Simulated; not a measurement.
**Al$_{3}$Cu: 8 runs along one coordinate**

System: Al$_{3}$Cu (4 atoms in the cell).
Method: DFT PBEsol, scalar-relativistic, plane waves, PAW, no spin polarisation.

The 8 runs differ only in the geometry, by a strain of the cell at fixed fractional positions. Against run 4, the strain is εxx = −0.96 η and εyy = η. The structure derives from a Materials Project entry.

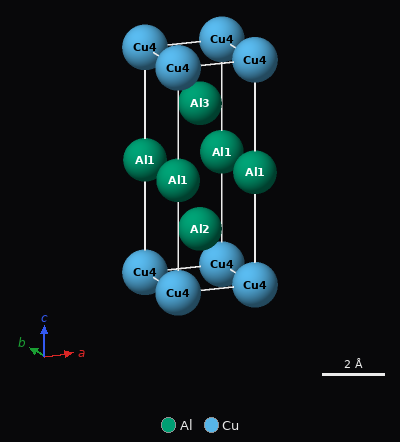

Figure 1. The structure of run 4 (spheres-only view of the cell of the calculation, set on other vectors, seen slightly off an axis; atoms are numbered from 1 in the order of the input). An atom can appear more than once, as a periodic image.

**Input of run 4**
```yaml
crystal:
  lattice:
    - [2.8422258775, 0.0, 0.0]
    - [0.0, 2.7171401421, 0.0]
    - [0.0, 0.0, 7.6029571177]
  atoms:
    - { symbol: Al, position: [0.0, 0.0, 0.5] }
    - { symbol: Al, position: [0.5, 0.5, 0.2206884206] }
    - { symbol: Al, position: [0.5, 0.5, 0.7793115794] }
    - { symbol: Cu, position: [0.0, 0.0, 0.0] }
basis:
  ecutwfc: 420
kpoints:
  mp_grid: { grid: [18, 18, 6] }
hamiltonian:
  xc: pbesol
scf:
  occupations: { method: gaussian, width: 0.15 }
output:
  forces: true
  stress: true
  eigenvalues: true
```

Command:
```bash
dft run input.yaml --threads 1 --pin off --max-ram 2560MiB --backend cpu --events-out ev --progress --plain --runs-dir out
```

Lattice vectors (Å) and fractional positions of run 4:
```
   2.842226    0.000000    0.000000
   0.000000    2.717140    0.000000
   0.000000    0.000000    7.602957
Al  0.000000  0.000000  0.500000
Al  0.500000  0.500000  0.220688
Al  0.500000  0.500000  0.779312
Cu  0.000000  0.000000  0.000000
```

Run 6 differs from it as follows:
```diff
-    - [2.8422258775, 0.0, 0.0]
-    - [0.0, 2.7171401421, 0.0]
+    - [2.8005306324, 0.0, 0.0]
+    - [0.0, 2.7588353872, 0.0]
```

**Results, with one run withheld**

```tsv
run	strain parameter η (%)	free energy per atom, from the lowest run given (meV)	pressure (GPa)
1	−3.0691	24.55	1.27
2	−2.3018	18.27	0.93
3	−1.5345	12.78	0.65
4	0.0000	3.54	0.23
5	0.7673	0.00	0.10
6	1.5345	?	?
7	5.3708	7.88	0.42
8	8.4399	32.01	1.66
```

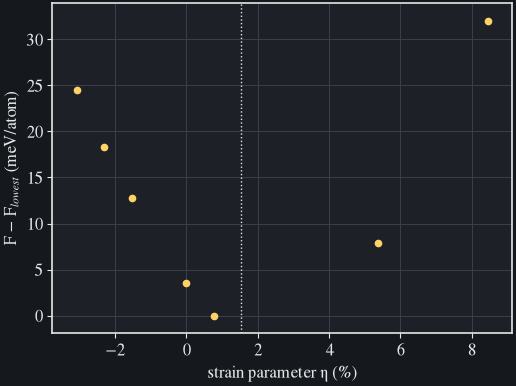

Figure 2. Free energy per atom of the runs given; the dotted line marks run 6.

What should run 6 give?

A cubic polynomial in the coordinate, fitted to the 7 runs given, misses them by at most 0.85 meV per atom. With x = η − 1.0961, it reads F = 0.067736 − 2.0692 x + 0.92061 x² − 0.0061 x³ (meV per atom). At run 6 it gives −0.66 meV per atom, and the run itself gives −2.33. The fit has its minimum at η = 2.2328 %.

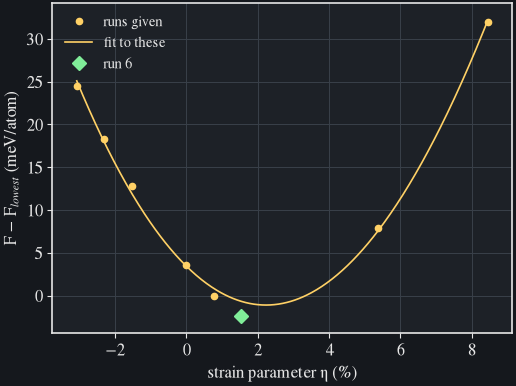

Figure 3. The fit and the withheld run.

**Output, shortened to warnings, some set-up lines, iterations and results (run 6)**
```
Basis set: ecut = 420 eV, 1181 PW (Γ), exchange–correlation on 40×40×108 points (8 copies of the dense FFT grid, shifted against one another)
Symmetry: 8 space group operations
k-points: 400 of 1944
Initial density: superposition of atomic densities (neutral atoms: chi_scale 0, normalization atom), corrected by the library's trained network
[...]
SCF iter   1: F=—  HF=-8162.820125 eV  |F-HF|=—  |Δ(HF+E_count)|=         —  Δρ=8.67e-3  dr2=2.75e-2  ethr=1.77e-3  ⟨swp⟩=6.0  Hψ=38283  notcnv=0
SCF iter   2: F=—  HF=-8162.814955 eV  |F-HF|=—  |Δ(HF+E_count)|=   5.17e-3  Δρ=1.47e-3  dr2=6.96e-3  ethr=9.81e-5  ⟨swp⟩=2.1  Hψ=13776  notcnv=0
SCF iter   3: F=—  HF=-8162.814303 eV  |F-HF|=—  |Δ(HF+E_count)|=   6.52e-4  Δρ=1.10e-3  dr2=3.06e-3  ethr=2.49e-5  ⟨swp⟩=1.1  Hψ=7341  notcnv=0
SCF iter   4: F=—  HF=-8162.813836 eV  |F-HF|=—  |Δ(HF+E_count)|=   4.66e-4  Δρ=3.05e-4  dr2=1.93e-4  ethr=1.09e-5  ⟨swp⟩=1.7  Hψ=7725  notcnv=0
SCF iter   5: F=—  HF=-8162.813811 eV  |F-HF|=—  |Δ(HF+E_count)|=   2.50e-5  Δρ=3.95e-5  dr2=1.82e-6  ethr=6.91e-7  ⟨swp⟩=1.9  Hψ=7784  notcnv=0
SCF iter   6: F=—  HF=-8162.813904 eV  |F-HF|=—  |Δ(HF+E_count)|=   9.21e-5  Δρ=1.00e-5  dr2=4.60e-8  ethr=3.57e-10  ⟨swp⟩=4.4  Hψ=34651  notcnv=0
SCF iter   7: F=-8162.813904 eV  HF=-8162.813904 eV  |F-HF|=8.21e-9  |Δ(HF+E_count)|=   5.15e-9  Δρ=2.88e-6  dr2=6.32e-9  ethr=1.64e-10  ⟨swp⟩=3.8  Hψ=21318  notcnv=0
SCF 1 converged in 7 iterations: F = -8162.813904 eV  dr2 = 6.32e-9
SCF converged after 7 iterations
Free energy (F): -8162.813904 eV
Harris-Foulkes:  -8162.813904 eV  (|F-HF|=8.21e-9)
Internal energy: -8162.799602 eV  (E = F + TS)
E sigma→0 (E₀):  -8162.806753 eV
Entropy (-TS):   -0.014302 eV (-3.575 meV/atom)
Fermi energy:    10.202968 eV
--- Per-component energies (eV) ---
  E_band       = -451.874552
  E_kinetic    = 370.765591
  E_local      = -7561.812369  (includes V_loc(G=0)·N_el)
  E_nonlocal   = 419.419742
  E_hartree    = 3490.170752
  E_xc         = -208.775895
  E_vxc        = -204.897858  (∫ρ·V_xc dr)
  E_paw        = -2988.007856  (= ΣΔE_a)
  E_vpaw       = -455.693394  (= ΣTr[D̂ρ^β])
  E_aug_tail   = 0.000264  (compensation charges beyond the density's cutoff)
  E_ewald      = -1684.823451
  E_core_change = 0.263619  (= ΣΔE_core)
  E_smearing   = -0.014302  (= −TS)
  E_closure    = -0.000000  (closes the sum)
  Σ components = -8162.813904   (vs F -8162.813904, Δ=0.00e0)
--- Forces (eV/Å), atoms counted from 1 ---
  atom   1  Al     0.00000000     0.00000000     0.00000000
  atom   2  Al     0.00000000    -0.00000000     0.04065281
  atom   3  Al     0.00000000     0.00000000    -0.04065281
  atom   4  Cu     0.00000000     0.00000000     0.00000000
  max |Σ_I F_I| component: 6.94e-18 eV/Å
--- Stress (GPa, compression-positive) ---
       -1.031390      -0.000000       0.000000
       -0.000000       1.286694       0.000000
        0.000000       0.000000      -0.190353
  P = ⅓ Tr σ = 0.0217 GPa (0.217 kbar)
```

Run times: 8 timed runs behind this (PBEsol single point; inputs of 4 atoms) took 44 to 58 s of wall time each (median 46 s), on one thread of Arm Neoverse N1. The hosts were shared with other jobs. The program was a development build.
